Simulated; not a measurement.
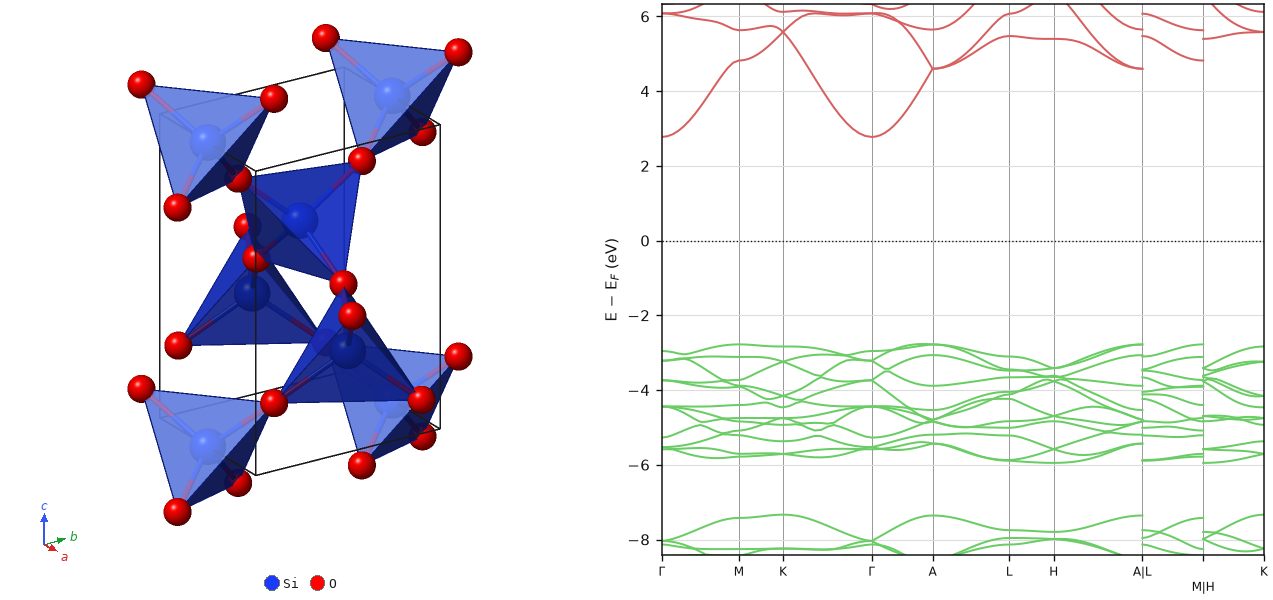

Band structure of SiO₂, space group P6_422 (No. 181), 9 atoms in the cell, beside the structure. Method: DFT PBE, scalar-relativistic, plane waves, PAW, no spin polarisation, 6×6×4 k mesh, Gaussian smearing of 0.02 eV. Energies are counted from the Fermi level.

The bands leave a gap. The gap along this path is 5.54 eV and indirect, from the valence-band top between Γ and A to the conduction-band bottom at Γ; the smallest direct gap is 5.73 eV, at Γ. The top valence band spans 0.6 eV and the lowest conduction band 2.8 eV. The direct gaps are 8.42 eV at K, 5.73 eV at Γ and 7.38 eV at A.

Cost: the PBE single point behind this (9 atoms in its input) took 2.3 min of wall time on 2 threads of Arm Neoverse N1, with a peak memory of 0.62 GiB. The host was shared, so the time is rough. The program was a development build.
